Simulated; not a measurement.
# Geometry relaxation, with input and output: WSi6 (part 1 of 3)

WSi6 (slab, 7 atoms in the cell), computed with DFT PBEsol, scalar-relativistic, plane waves, PAW, spin-polarised.

The structure derives from a Materials Project entry. The input holds or restrains some coordinates. It belongs to a series of runs on one base structure; here: W over the place (0/6, 0/6) of the surface cell, its height relaxed. Figures and captions count atoms from 1; the log counts them from 0 in places.

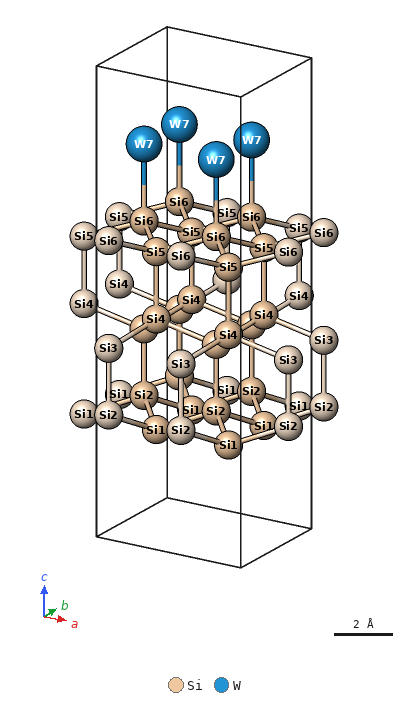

Figure 1. The structure as given in the input (ball-and-stick view of the 2 × 2 repeat of the cell, with the vacuum cut short, seen slightly off an axis; neighbours outside the cell are drawn fainter; atoms are numbered from 1 in the order of the input). An atom can appear more than once, as a periodic image. Near neighbours in the periodic cell (some may lie outside the picture): Si has 3 Si at 2.35 Å; Si has 4 Si at 2.31 to 2.39 Å; Si has 3 Si at 2.31 Å and 1 W at 2.74 Å; W has 1 Si at 2.74 Å.

The input:
```yaml
crystal:
  lattice:
    - [3.8248883545, 0.0, 0.0]
    - [-1.9124441773, 3.3124504817, 0.0]
    - [0.0, 0.0, 26.1211317213]
  atoms:
    - { symbol: Si, position: [0.6666666667, 0.3333333333, 0.325407034] }
    - { symbol: Si, position: [0.3333333333, 0.6666666667, 0.3559122531] }
    - { symbol: Si, position: [0.3333333333, 0.6666666667, 0.44646421] }
    - { symbol: Si, position: [0.6666666667, 0.3333333333, 0.4756407863] }
    - { symbol: Si, position: [0.6666666667, 0.3333333333, 0.5672640819] }
    - { symbol: Si, position: [0.3333333333, 0.6666666667, 0.592936641] }
    - { symbol: W, position: [0.3333333333, 0.6666666667, 0.6978325555], spin: 4.0 }
basis:
  ecutwfc: 420
kpoints:
  mp_grid: { grid: [9, 9, 1] }
hamiltonian:
  xc: pbesol
scf:
  occupations: { method: gaussian, width: 0.05 }
output:
  forces: true
  eigenvalues: true
  populations: true
  write_density: true
  write_potential: true
  elf: true
  volumetric_format: npy
magnetization:
  spin_polarized: true
relax:
  adjacent_minimum: "off"
  f_tol: 0.02
  max_steps: 25
  constraints: [{ sites: [0, 1, 2, 3, 4, 5] }, { site: 6, fix: xy }]
efield:
  axis: 3
  dipole_correction: true
  ramp_width: 0.04
```

Launched with:
```bash
dft run input.yaml --threads 1 --pin off --max-ram 2560MiB --backend cpu --events-out ev --progress --plain --runs-dir out
```

What the program printed:
```
Engine: dft, aarch64-unknown-linux-gnu
Pseudopotentials: kind: paw
Pseudopotential: Si, paw, valence charge 4, recommended cutoff 420 eV (normal), Si.paw
Pseudopotential: W, paw, valence charge 14, recommended cutoff 420 eV (normal), W.paw
Functional definition: PBEsol
  exchange = pbesol_x
  correlation = pbesol_c
Crystal: 7 atoms, lattice volume = 330.948 Å³
Basis set: ecut = 420 eV, 6459 PW (Γ), exchange–correlation on 54×54×360 points (8 copies of the dense FFT grid, shifted against one another)
Bands: 28, of which v1, the nominal top of the filled ones, is band 19 counted from 1 (18 counted from 0)
Symmetry: 6 space group operations
k-points: 12 of 81 (time reversal used)
Non-local potential: Si, projectors of the file, l = 0: 2, l = 1: 2, l = 2: 2
Non-local potential: W, projectors of the file, l = 0: 3, l = 1: 2, l = 2: 2, l = 3: 1
PAW form: soft (Blöchl's): semilocal exchange-correlation on the pseudo side does not see the compensation charge
PAW frozen core: Si, regenerated for the run's functional, and the local potential with it (the file was generated under x = pbe(κ = 0.804, μ = 0.2195149727645171), c = pbe(β = 0.06672455060314922))
PAW frozen core: W, regenerated for the run's functional, and the local potential with it (the file was generated under x = pbe(κ = 0.804, μ = 0.2195149727645171), c = pbe(β = 0.06672455060314922))
PAW one-centre angular grid: Si, 110 points (default); XC on 64 Gauss nodes
PAW one-centre angular grid: W, 590 points (default); XC on 64 Gauss nodes
Initial density: superposition of atomic densities (neutral atoms: chi_scale 0, normalization atom)
Starting moments: Σ|m| = 4 μB on 1 of 7 sites
Initial wavefunctions: pseudopotential atomic-orbital guess
Functional: x = pbesol(κ = 0.804, μ = 0.12345679012345678), c = pbesol(β = 0.046)
SCF iter   1: F=—  HF=-13978.378074 eV  |F-HF|=—  |Δ(HF+E_count)|=         —  Δρ=1.82e-2 (↑1.82e-2 ↓1.48e-2)  dr2=2.71e1  dr2_m=1.10e-1  M=3.833 μB ∫|m|=3.904 μB  β_m=1.00  ethr=3.10e-3  p=-0.000 e·Å  D=-3.52e-7 V/Å  ΔV_dip=0.00 eV  dr2_dipole=1.48e1  V_vac-E_F(+/−)=6.11/6.11 eV  ⟨swp⟩=10.2  Hψ=4234  notcnv=0
Mixer restart at iter 1: flushing history
efield: sawtooth ramp at fractional position 0.9916 (placed from the atoms, in the widest stretch of the axis that holds none; the zero of the levels goes with the place), width 0.0400; the density the first Hamiltonian is built on has a dipole p = -0.000 e·Å; the dipole correction subtracts the counter field D = -3.52e-7 V/Å, which shifts the + side's vacuum level by +0.00 eV against the − side's; the planar-averaged density in the ramp window peaks in size at 1.0e-6 e/Å³
preconditioner: auto → LDOS  [metal: Δε(μ)=0.031 eV  Ē_g=6.838 eV  σ=0.050 eV  W_gap=0.32  n_scr=20 (ndim 8)  ℏωp=11.2 eV  f_vac=0.458  D(μ)=2.09/eV (n_scr^D=8)]
spin=Collinear: LDOS preconditioning applied to the charge; magnetization (m = ρ↑ − ρ↓) channel mixes plain (no charge-response kernel on spin).
SCF iter   2: F=—  HF=-13977.364006 eV  |F-HF|=—  |Δ(HF+E_count)|=    1.01e0  Δρ=1.01e-2 (↑9.77e-3 ↓1.01e-2)  dr2=2.54e0  dr2_m=5.06e-3  M=3.875 μB ∫|m|=3.990 μB  β_m=0.40  ethr=3.10e-3  p=0.100 e·Å  D=5.48e-2 V/Å  ΔV_dip=-1.43 eV  dr2_dipole=5.56e-2  V_vac-E_F(+/−)=4.53/5.97 eV  ⟨swp⟩=3.0  Hψ=1186  notcnv=0  defer=62
density mixer auto → msr1: a metal under ldos (density of states about μ 0.99 of a free-electron gas's, 20 screened modes)
SCF iter   3: F=—  HF=-13977.125406 eV  |F-HF|=—  |Δ(HF+E_count)|=   2.39e-1  Δρ=6.20e-3 (↑5.28e-3 ↓6.20e-3)  dr2=1.74e0  dr2_m=5.98e-3  M=3.903 μB ∫|m|=4.036 μB  β_m=0.68  ethr=3.10e-3  p=0.121 e·Å  D=6.62e-2 V/Å  ΔV_dip=-1.73 eV  dr2_dipole=7.81e-1  V_vac-E_F(+/−)=4.00/5.73 eV  ⟨swp⟩=1.8  Hψ=798  notcnv=0  defer=70
SCF iter   4: F=—  HF=-13977.099229 eV  |F-HF|=—  |Δ(HF+E_count)|=   2.62e-2  Δρ=3.61e-3 (↑2.60e-3 ↓3.61e-3)  dr2=4.77e-1  dr2_m=6.55e-3  M=4.064 μB ∫|m|=4.202 μB  β_m=0.77  ethr=3.10e-3  p=0.094 e·Å  D=5.15e-2 V/Å  ΔV_dip=-1.34 eV  dr2_dipole=1.36e-1  V_vac-E_F(+/−)=4.06/5.40 eV  ⟨swp⟩=1.6  Hψ=797  notcnv=0  defer=63
SCF iter   5: F=—  HF=-13977.122717 eV  |F-HF|=—  |Δ(HF+E_count)|=   2.35e-2  Δρ=2.02e-3 (↑1.47e-3 ↓2.02e-3)  dr2=1.44e-1  dr2_m=5.16e-3  M=4.333 μB ∫|m|=4.477 μB  β_m=0.79  ethr=1.26e-3  p=0.071 e·Å  D=3.88e-2 V/Å  ΔV_dip=-1.01 eV  dr2_dipole=3.54e-2  V_vac-E_F(+/−)=3.99/5.01 eV  ⟨swp⟩=2.4  Hψ=1001  notcnv=0  defer=60
SCF iter   6: F=—  HF=-13977.134867 eV  |F-HF|=—  |Δ(HF+E_count)|=         —  Δρ=8.47e-4 (↑8.47e-4 ↓4.30e-4)  dr2=2.51e-2  dr2_m=5.64e-4  M=4.386 μB ∫|m|=4.558 μB  β_m=0.79  ethr=3.79e-4  p=0.063 e·Å  D=3.46e-2 V/Å  ΔV_dip=-0.90 eV  dr2_dipole=1.38e-2  V_vac-E_F(+/−)=3.90/4.81 eV  ⟨swp⟩=3.1  Hψ=1228  notcnv=0  defer=65
SCF iter   7: F=—  HF=-13977.134883 eV  |F-HF|=—  |Δ(HF+E_count)|=   1.65e-5  Δρ=4.04e-4 (↑4.04e-4 ↓1.97e-4)  dr2=5.82e-3  dr2_m=1.67e-4  M=4.387 μB ∫|m|=4.560 μB  β_m=0.89  ethr=6.59e-5  p=0.059 e·Å  D=3.23e-2 V/Å  ΔV_dip=-0.84 eV  dr2_dipole=2.97e-3  V_vac-E_F(+/−)=3.93/4.77 eV  ⟨swp⟩=1.6  Hψ=783  notcnv=0  defer=62
SCF iter   8: F=—  HF=-13977.135317 eV  |F-HF|=—  |Δ(HF+E_count)|=   4.34e-4  Δρ=1.41e-4 (↑1.41e-4 ↓1.04e-4)  dr2=5.99e-4  dr2_m=1.61e-5  M=4.388 μB ∫|m|=4.559 μB  β_m=0.78  ethr=1.53e-5  p=0.058 e·Å  D=3.16e-2 V/Å  ΔV_dip=-0.83 eV  dr2_dipole=1.36e-4  V_vac-E_F(+/−)=3.93/4.76 eV  ⟨swp⟩=2.3  Hψ=953  notcnv=0  defer=62
SCF iter   9: F=—  HF=-13977.135247 eV  |F-HF|=—  |Δ(HF+E_count)|=   7.05e-5  Δρ=3.81e-5 (↑3.53e-5 ↓3.81e-5)  dr2=4.19e-5  dr2_m=2.37e-6  M=4.387 μB ∫|m|=4.559 μB  β_m=0.75  ethr=1.58e-6  p=0.057 e·Å  D=3.12e-2 V/Å  ΔV_dip=-0.81 eV  dr2_dipole=9.49e-6  V_vac-E_F(+/−)=3.94/4.75 eV  ⟨swp⟩=2.0  Hψ=939  notcnv=0  defer=62
SCF iter  10: F=—  HF=-13977.135250 eV  |F-HF|=—  |Δ(HF+E_count)|=   3.01e-6  Δρ=1.70e-5 (↑1.70e-5 ↓1.41e-5)  dr2=1.79e-5  dr2_m=2.69e-7  M=4.388 μB ∫|m|=4.559 μB  β_m=0.69  ethr=1.10e-7  p=0.057 e·Å  D=3.12e-2 V/Å  ΔV_dip=-0.81 eV  dr2_dipole=7.71e-6  V_vac-E_F(+/−)=3.94/4.75 eV  ⟨swp⟩=2.0  Hψ=1001  notcnv=0  defer=62
SCF iter  11: F=-13977.135246 eV  HF=-13977.135250 eV  |F-HF|=3.77e-6  |Δ(HF+E_count)|=   2.40e-7  Δρ=6.79e-6 (↑6.50e-6 ↓6.79e-6)  dr2=2.90e-6  dr2_m=4.19e-8  M=4.388 μB ∫|m|=4.559 μB  ethr=2.63e-8  p=0.057 e·Å  D=3.11e-2 V/Å  ΔV_dip=-0.81 eV  dr2_dipole=1.41e-6  V_vac-E_F(+/−)=3.94/4.75 eV  ⟨swp⟩=24.4  Hψ=6697  notcnv=0
SCF 1 converged in 11 iterations: F = -13977.135246 eV  dr2 = 2.90e-6
  greatest PAW one-centre occupation: 1.000 electrons in one spin orbital (limit 2), on the W atom at site 6 (counted from 0), in its partial waves of l = 0
relax step   1: F+E_penalty+E_count = -13977.13524641 eV  Δ(F+E_penalty+E_count) = +0.000e0 eV  max|allowed force component| = 1.492e0 eV/Å  Δτ_max = 0.0000 Å  (11 SCF iters, dr2 threshold 1.00e-5 eV, accepted)
Initial density: handed on by an earlier stage of this run
Starting moments: Σ|m| = 4 μB on 1 of 7 sites; this step starts from the density that it was given
Initial wavefunctions: those handed on with the density
iter 1 solved again at ethr=2.64e-4 eV; its pass at ethr=3.10e-3 eV (dr2=1.00e-1 eV) is discarded
SCF iter   1: F=—  HF=-13977.142895 eV  |F-HF|=—  |Δ(HF+E_count)|=         —  Δρ=1.28e-2 (↑1.28e-2 ↓1.10e-2)  dr2=1.09e-1  dr2_m=4.10e-1  M=4.144 μB ∫|m|=4.264 μB  β_m=1.00  ethr=2.64e-4  p=0.057 e·Å  D=3.11e-2 V/Å  ΔV_dip=-0.81 eV  dr2_dipole=4.25e-4  V_vac-E_F(+/−)=3.87/4.69 eV  ⟨swp⟩=1.8  Hψ=3029  notcnv=0  defer=61
efield: sawtooth ramp at fractional position 0.9916 (handed on by an earlier solve), width 0.0400; the density the first Hamiltonian is built on has a dipole p = 0.057 e·Å; the dipole correction subtracts the counter field D = 3.11e-2 V/Å, which shifts the + side's vacuum level by -0.81 eV against the − side's; the planar-averaged density in the ramp window peaks in size at 1.1e-6 e/Å³
preconditioner: auto → LDOS  [metal: Δε(μ)=0.023 eV  Ē_g=6.407 eV  σ=0.050 eV  W_gap=0.25  n_scr=20 (ndim 8)  ℏωp=11.2 eV  f_vac=0.475  D(μ)=6.19/eV (n_scr^D=14)]
spin=Collinear: LDOS preconditioning applied to the charge; magnetization (m = ρ↑ − ρ↓) channel mixes plain (no charge-response kernel on spin).
SCF iter   2: F=—  HF=-13977.386863 eV  |F-HF|=—  |Δ(HF+E_count)|=   2.44e-1  Δρ=2.54e-3 (↑2.54e-3 ↓1.74e-3)  dr2=3.95e-2  dr2_m=5.21e-3  M=4.050 μB ∫|m|=4.162 μB  β_m=0.32  ethr=2.64e-4  p=0.058 e·Å  D=3.19e-2 V/Å  ΔV_dip=-0.83 eV  dr2_dipole=1.59e-5  V_vac-E_F(+/−)=3.85/4.68 eV  ⟨swp⟩=2.9  Hψ=1337  notcnv=0  defer=67
density mixer auto → msr1: a metal under ldos (density of states about μ 1.02 of a free-electron gas's, 20 screened modes)
SCF iter   3: F=—  HF=-13977.378192 eV  |F-HF|=—  |Δ(HF+E_count)|=   8.67e-3  Δρ=1.23e-3 (↑1.09e-3 ↓1.23e-3)  dr2=8.38e-3  dr2_m=1.16e-3  M=4.054 μB ∫|m|=4.166 μB  β_m=0.50  ethr=1.04e-4  p=0.060 e·Å  D=3.30e-2 V/Å  ΔV_dip=-0.86 eV  dr2_dipole=1.94e-5  V_vac-E_F(+/−)=3.81/4.67 eV  ⟨swp⟩=2.1  Hψ=898  notcnv=0  defer=68
SCF iter   4: F=—  HF=-13977.375476 eV  |F-HF|=—  |Δ(HF+E_count)|=   2.72e-3  Δρ=3.50e-4 (↑3.50e-4 ↓3.23e-4)  dr2=8.01e-4  dr2_m=9.75e-5  M=4.065 μB ∫|m|=4.180 μB  β_m=0.60  ethr=2.21e-5  p=0.059 e·Å  D=3.21e-2 V/Å  ΔV_dip=-0.84 eV  dr2_dipole=2.00e-5  V_vac-E_F(+/−)=3.83/4.67 eV  ⟨swp⟩=2.5  Hψ=1043  notcnv=0  defer=68
SCF iter   5: F=—  HF=-13977.375823 eV  |F-HF|=—  |Δ(HF+E_count)|=   3.47e-4  Δρ=1.14e-4 (↑1.14e-4 ↓1.06e-4)  dr2=6.49e-5  dr2_m=2.72e-5  M=4.072 μB ∫|m|=4.188 μB  β_m=0.69  ethr=2.11e-6  p=0.058 e·Å  D=3.16e-2 V/Å  ΔV_dip=-0.82 eV  dr2_dipole=4.07e-7  V_vac-E_F(+/−)=3.84/4.67 eV  ⟨swp⟩=2.2  Hψ=937  notcnv=0  defer=68
SCF iter   6: F=-13977.375906 eV  HF=-13977.375909 eV  |F-HF|=2.14e-6  |Δ(HF+E_count)|=   8.60e-5  Δρ=3.56e-5 (↑3.14e-5 ↓3.56e-5)  dr2=1.29e-5  dr2_m=2.41e-6  M=4.072 μB ∫|m|=4.189 μB  ethr=1.71e-7  p=0.057 e·Å  D=3.12e-2 V/Å  ΔV_dip=-0.82 eV  dr2_dipole=3.77e-7  V_vac-E_F(+/−)=3.85/4.67 eV  ⟨swp⟩=19.8  Hψ=7098  notcnv=0
SCF 2 converged in 6 iterations: F = -13977.375906 eV  dr2 = 1.29e-5
relax step   2: F+E_penalty+E_count = -13977.37590639 eV  Δ(F+E_penalty+E_count) = -2.407e-1 eV  max|allowed force component| = 8.559e-1 eV/Å  Δτ_max = 0.1950 Å  (6 SCF iters, dr2 threshold 1.00e-4 eV, accepted)
```

Timing: the PBEsol relaxation behind this (7 atoms in its input) took 2 min of wall time on one thread of Arm Neoverse V2, with a peak memory of 0.65 GiB. The host was shared, and the program was a development build.
